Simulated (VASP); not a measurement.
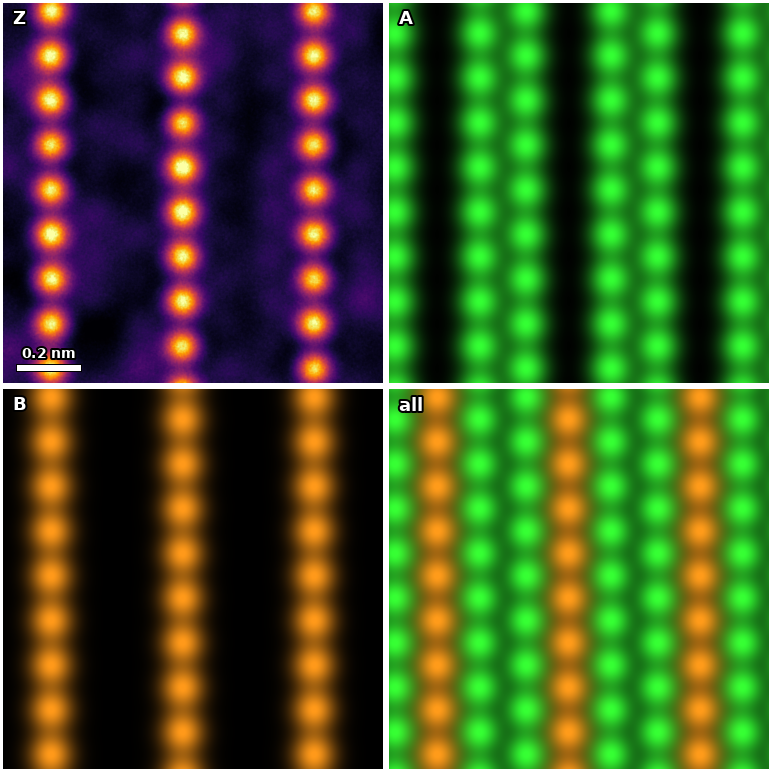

Al₂Os (I4/mmm, No. 139) along [210]. Panel Z: The image is simulated as a sum over atoms of Z^1.7, blurred by a 0.86 Å probe (no channelling). Shot noise and the speckle of an amorphous layer were added. The other panels are simulated element maps (the number of atoms of one element along the beam, blurred by 1.1 Å; each on its own scale, no channelling); the last overlays them. Model: a cell listed in the Materials Project, as set up for an electronic-structure calculation.

```
CELL_PARAMETERS angstrom
3.15533 0.00000 0.00000
0.00000 3.15533 0.00000
0.00000 0.00000 8.30254
ATOMIC_POSITIONS crystal
Os 0.00000 0.00000 0.00000
Al 0.50000 0.50000 0.16133
Al 0.00000 0.00000 0.33867
Os 0.50000 0.50000 0.50000
Al 0.00000 0.00000 0.66133
Al 0.50000 0.50000 0.83867
```

### Which element does each lettered map show?

A: Al, B: Os. The projected cell (1.41 × 4.21 Å, 100°) holds 3 columns: 2 of Al and 1 of Os. No column is shared by two of the mapped elements.

The PBE single point behind this (3 atoms in its input) took 82 s on one MPI rank of AMD EPYC 9R45 (Zen 5). Launch command: `mpirun -np 1 vasp_std > vasp.out`. The host was shared with other jobs.
